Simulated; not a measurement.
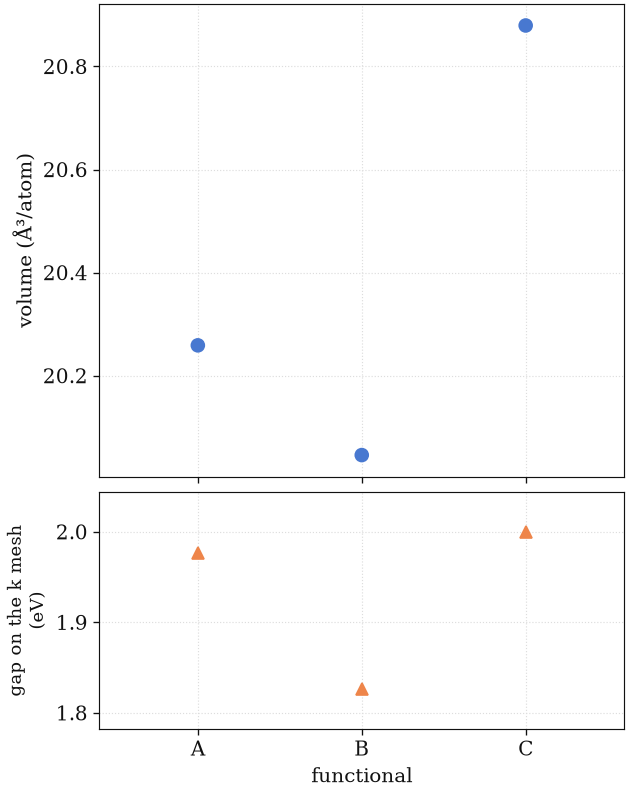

The picture above shows the volume by functional, with the gap on the k mesh below, for AlP, space group P6_3mc (No. 186). The labels are replaced by letters. In alphabetical order the cases are: LDA; PBE; PBE+D3(BJ).

Starting cell:
```xyz
4
Lattice="3.8635 0.0000 0.0000 -1.9317 3.3459 0.0000 0.0000 0.0000 6.3414" Properties=species:S:1:pos:R:3 pbc="T T T"
Al    0.0000    2.2306    0.0004
Al    1.9317    1.1153    3.1712
P     0.0000    2.2306    2.3776
P     1.9317    1.1153    5.5483
```

Method: volume and cell lengths of one structure relaxed by several density functionals; plane waves with PAW datasets, Γ-centred k mesh. All runs: no spin polarisation.

- occupations: Gaussian
- smearing width: 0.02 eV

The space group named is that of the starting cell.

Q: Which letter stands for which functional?

A: A: PBE+D3(BJ) (20.3 Å³/atom); B: LDA (20.0 Å³/atom); C: PBE (20.9 Å³/atom).

Note: odd k mesh can miss points on the zone edge.

Timing: 3 of the runs behind this (inputs of 4 atoms) took 10 to 16 s of wall time each, on 1 to 2 threads of Arm Neoverse V1 or Intel Xeon Platinum 8488C (Sapphire Rapids). The hosts were shared, so the times are rough. The program was a development build.
